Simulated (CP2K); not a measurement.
System: zincblende CuI, space group F-43m, 2 atoms in the primitive cell. The cell is scaled uniformly. Level of theory: LDA, GTH_POTENTIALS I GTH-PADE-q7, Cu GTH-PADE-q11; DZVP-MOLOPT-PBE-GTH basis, no spin polarisation, no spin-orbit coupling, 8×8×8 k mesh; code CP2K.

At 27.86 Å³/atom the lowest conduction levels at the points plotted lie 0.90 eV (Γ), 2.12 eV (L), 2.80 eV (X) and 3.38 eV (K) above the valence top at Γ.

**How does each level move from 26.19 Å³/atom to 29.53 Å³/atom?**

Γ falls by 0.34 eV, L falls by 0.18 eV, X rises by 0.20 eV and K stays within 0.01 eV. Straight lines against ln V have slopes of −2.9 eV at Γ, −1.4 eV at L, +1.7 eV at X and 0.0 eV at K. The lowest is the one at Γ, over the whole range, so among these points the gap stays direct.

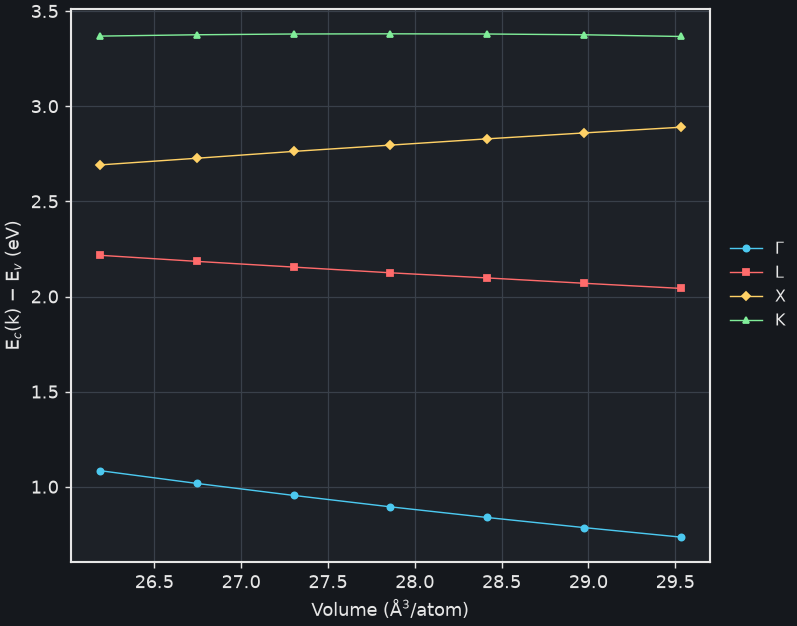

Lowest conduction level at each named k point, counted from the valence-band top at Γ.

```
       volume  Γ (eV)  L (eV)  X (eV)  K (eV)
26.19 Å³/atom    1.08    2.22    2.69    3.37
26.75 Å³/atom    1.02    2.18    2.73    3.38
27.30 Å³/atom    0.96    2.16    2.76    3.38
27.86 Å³/atom    0.90    2.12    2.80    3.38
28.42 Å³/atom    0.84    2.10    2.83    3.38
28.97 Å³/atom    0.79    2.07    2.86    3.38
29.53 Å³/atom    0.74    2.04    2.89    3.37
```

The basis of atomic orbitals isn't converged, which shifts gaps and empty levels. Spin-orbit coupling is left out, which matters for I. LDA, GGA and most meta-GGA functionals understate gaps.

Timing: 7 timed runs behind this (LDA single point; inputs of 2 atoms) needed 23 to 29 s of wall time each (median 24 s), on 2 threads of Arm Neoverse V1. Launch command: `OMP_NUM_THREADS=2 cp2k.psmp -i cui_eos.inp -o cui_eos.out`. The hosts were shared with other jobs, which can slow a run.
